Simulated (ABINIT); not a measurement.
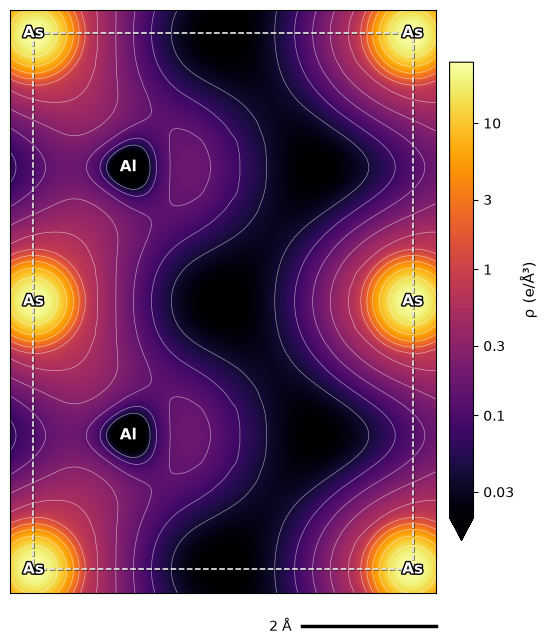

*AlAs. Valence charge density (pseudo) on the (101) plane of the conventional cell.*

Space group F-43m; computed pressure about 4 GPa in this cell.

These are results of ABINIT Kohn-Sham DFT of a periodic cell, revPBE, JTH PAW PBE v2.0 in ABINIT 10.8.3, not measurements.

Describe what can be read from this map.

- The section cuts through As and Al sites.
- Al–As (2.45 Å): ρ at the midpoint is about 0.48 e/Å³.
- Between the atoms the lowest density in this plane is 0.02 e/Å³.

Does the calculation make it a metal, or give it a gap?

It is gapped, with a Kohn–Sham gap of 1.5 eV on the k-point mesh (the band edges may lie off the mesh, which would make the gap smaller).

The revPBE band structure behind this (2 atoms in its input) took 51 s of wall time on one thread of Arm Neoverse V1. Launch command: `abinit run.abi > log 2>&1`. The host was shared with other jobs.
